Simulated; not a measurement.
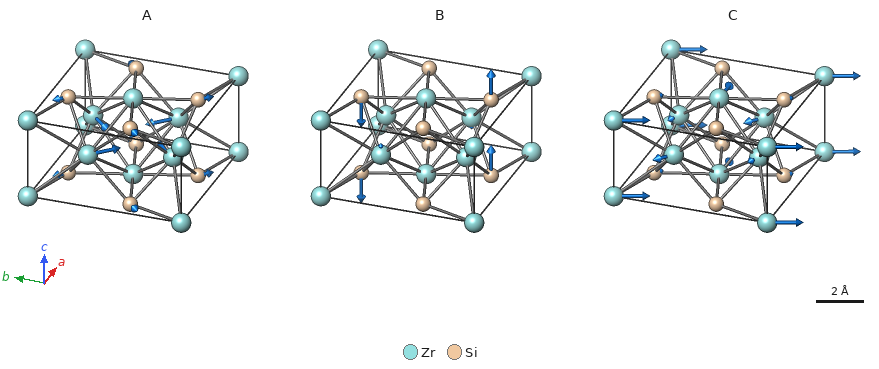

Modes of crystalline Zr3Si2, space group P4/mbm (No. 127), at the zone centre (one member of each degenerate set). The blue arrows give the relative displacements of the atoms. The picture is a ball-and-stick view of the cell of the calculation, seen from a free direction.

Computed with an electronic-structure code, DFT r2SCAN, scalar-relativistic, plane waves, PAW.

Give the symmetry species and the selection rules of each.

A is A₂g, silent by symmetry (neither infrared- nor Raman-active) (161 cm⁻¹). B is E_g, Raman-active by symmetry (299 cm⁻¹). C is E_u, infrared-active by symmetry (202 cm⁻¹). The crystal has a centre of inversion, so no mode is both. In a metal the free carriers screen the infrared response.

The r2SCAN phonon run behind this needed 11 min of wall time on 2 threads of virtual AMD Turin (Zen 5), with a peak memory of 2.4 GiB. The host was shared, and the program was a development build.
